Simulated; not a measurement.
# Energy of ScGe along an even scaling of the cell

System: ScGe (Cmcm, 4 atoms in the cell).
Method: Kohn-Sham DFT of a periodic cell, PBE, built-in PAW, no spin polarisation.

The 6 runs differ only in the geometry, by an even scaling of the cell at fixed fractional positions. The structure derives from a Materials Project entry.

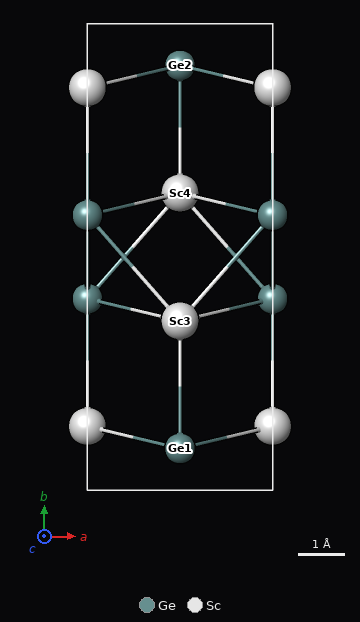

Figure 1. The structure of run 4 (ball-and-stick view of the cell 2 times as large as that of the calculation, set on its symmetry axes, along the c axis; atoms are numbered from 1 in the order of the input).

## Input of run 4
```yaml
crystal:
  lattice:
    - [2.0181229292, -5.0842867313, 0.0]
    - [2.0181229292, 5.0842867313, 0.0]
    - [0.0, 0.0, 3.7999548367]
  atoms:
    - { symbol: Ge, position: [0.41049283, 0.58950717, 0.75] }
    - { symbol: Ge, position: [0.58950717, 0.41049283, 0.25] }
    - { symbol: Sc, position: [0.13699073, 0.86300927, 0.75] }
    - { symbol: Sc, position: [0.86300927, 0.13699073, 0.25] }
hamiltonian:
  xc: pbe
  pseudopotentials: { kind: paw }
kpoints:
  mp_grid: { grid: [7, 7, 7] }
scf:
  occupations: { method: fermi_dirac, width: 0.05 }
output:
  forces: true
  stress: true
  eigenvalues: true
```

Command:
```bash
dft run input.yaml --threads 2 --pin off --max-ram 5120MiB --backend cpu --events-out ev --progress --plain --runs-dir out
```

Run 2 differs from it as follows:
```diff
-    - [2.0181229292, -5.0842867313, 0.0]
-    - [2.0181229292, 5.0842867313, 0.0]
-    - [0.0, 0.0, 3.7999548367]
+    - [1.9777495931, -4.9825735927, 0.0]
+    - [1.9777495931, 4.9825735927, 0.0]
+    - [0.0, 0.0, 3.7239352584]
```

## Results, with one run withheld

```tsv
run	volume per atom (Å³)	free energy per atom, from the lowest run given (meV)	pressure (GPa)
1	17.966	29.23	7.56
2	18.348	?	?
3	19.113	0.07	0.94
4	19.495	0.00	−0.85
5	19.877	3.97	−2.46
6	20.260	11.59	−3.90
```

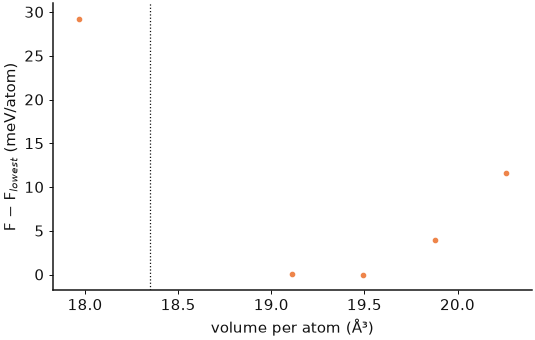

Figure 2. Free energy per atom of the runs given; the dotted line marks run 2.

Fit the runs given and predict run 2.

A cubic polynomial in V^(−2/3) (the Birch–Murnaghan form), fitted to the 5 runs given, misses them by under 0.01 meV per atom. With x = V^(−2/3) − 0.13891 Å⁻², it reads F = −0.49467 − 41.703 x + 6.312e+05 x² + 6.7059e+05 x³ (meV per atom). At run 2 it gives 14.17 meV per atom, and the run itself gives 14.16. The slope of the fit gives a pressure −dF/dV of 5.12 GPa there, and the run prints 5.11 GPa. The fit has its minimum at 19.308 Å³ per atom, where V d²F/dV² gives 89.9 GPa. Cell shape and fractional positions are held, so this is the stiffness under even scaling; the relaxed bulk modulus wasn't computed.

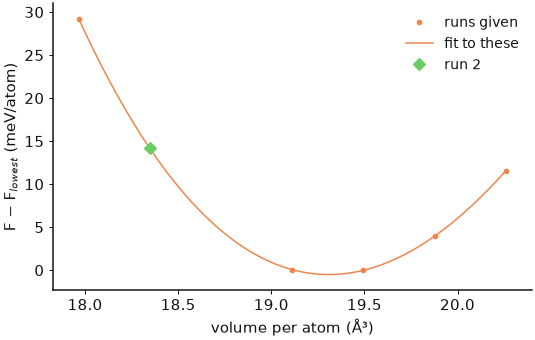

Figure 3. The fit and the withheld run.

## Output, shortened to warnings, some set-up lines, iterations and results (run 2)
```
Basis set: ecut = 420 eV, 1423 PW (Γ), exchange–correlation on 72×72×50 points (8 copies of the dense FFT grid, shifted against one another)
Symmetry: 8 space group operations
k-points: 64 of 343
Initial density: superposition of atomic densities (neutral atoms: chi_scale 0, normalization atom), corrected by the library's trained network
[...]
SCF iter   1: F=—  HF=-12864.853632 eV  |F-HF|=—  |Δ(HF+E_count)|=         —  Δρ=2.16e-3  dr2=2.86e-3  ethr=1.77e-3  ⟨swp⟩=5.4  Hψ=7671  notcnv=0
SCF iter   2: F=—  HF=-12864.853444 eV  |F-HF|=—  |Δ(HF+E_count)|=   1.88e-4  Δρ=1.29e-3  dr2=1.15e-3  ethr=5.71e-6  ⟨swp⟩=1.2  Hψ=2540  notcnv=0
SCF iter   3: F=—  HF=-12864.853570 eV  |F-HF|=—  |Δ(HF+E_count)|=   1.26e-4  Δρ=2.24e-4  dr2=5.23e-5  ethr=2.31e-6  ⟨swp⟩=2.1  Hψ=2388  notcnv=0
SCF iter   4: F=—  HF=-12864.853535 eV  |F-HF|=—  |Δ(HF+E_count)|=   3.48e-5  Δρ=1.05e-4  dr2=8.39e-6  ethr=1.05e-7  ⟨swp⟩=2.0  Hψ=3007  notcnv=0
SCF iter   5: F=—  HF=-12864.853531 eV  |F-HF|=—  |Δ(HF+E_count)|=   4.44e-6  Δρ=4.23e-5  dr2=1.46e-6  ethr=1.68e-8  ⟨swp⟩=2.0  Hψ=3004  notcnv=0
SCF iter   6: F=-12864.853531 eV  HF=-12864.853531 eV  |F-HF|=1.10e-8  |Δ(HF+E_count)|=   7.81e-8  Δρ=1.04e-5  dr2=8.79e-8  ethr=2.00e-10  ⟨swp⟩=2.4  Hψ=7172  notcnv=0
SCF 1 converged in 6 iterations: F = -12864.853531 eV  dr2 = 8.79e-8
SCF converged after 6 iterations
Free energy (F): -12864.853531 eV
Harris-Foulkes:  -12864.853531 eV  (|F-HF|=1.10e-8)
Internal energy: -12864.835293 eV  (E = F + TS)
E sigma→0 (E₀):  -12864.844412 eV
Entropy (-TS):   -0.018238 eV (-4.560 meV/atom)
Fermi energy:    12.207231 eV
--- Per-component energies (eV) ---
  E_band       = -463.119730
  E_kinetic    = 753.366125
  E_local      = -5935.499971  (includes V_loc(G=0)·N_el)
  E_nonlocal   = 1002.465984
  E_hartree    = 2484.617301
  E_xc         = -364.808944
  E_vxc        = -394.346887  (∫ρ·V_xc dr)
  E_paw        = -5950.838494  (= ΣΔE_a)
  E_vpaw       = -858.339538  (= ΣTr[D̂ρ^β])
  E_aug_tail   = 0.000533  (compensation charges beyond the density's cutoff)
  E_ewald      = -4854.137828
  E_smearing   = -0.018238  (= −TS)
  E_closure    = 0.000000  (closes the sum)
  Σ components = -12864.853531   (vs F -12864.853531, Δ=0.00e0)
--- Forces (eV/Å), atoms counted from 1 ---
  atom   1  Ge     0.00000000     0.07189122     0.00000000
  atom   2  Ge     0.00000000    -0.07189122     0.00000000
  atom   3  Sc     0.00000000     0.00049812     0.00000000
  atom   4  Sc     0.00000000    -0.00049812     0.00000000
  max |Σ_I F_I| component: 0.00e0 eV/Å
--- Stress (GPa, compression-positive) ---
        4.959275       0.000000       0.000000
        0.000000       4.932945       0.000000
        0.000000       0.000000       5.452179
  P = ⅓ Tr σ = 5.1148 GPa (51.148 kbar)
```

Run times: 6 timed runs behind this (PBE single point; inputs of 4 atoms) took 3.6 to 6.1 s of wall time each (median 4.9 s), on 2 threads of Intel Xeon at 2.7 GHz. The hosts were shared, so the times are rough. The program was a development build.
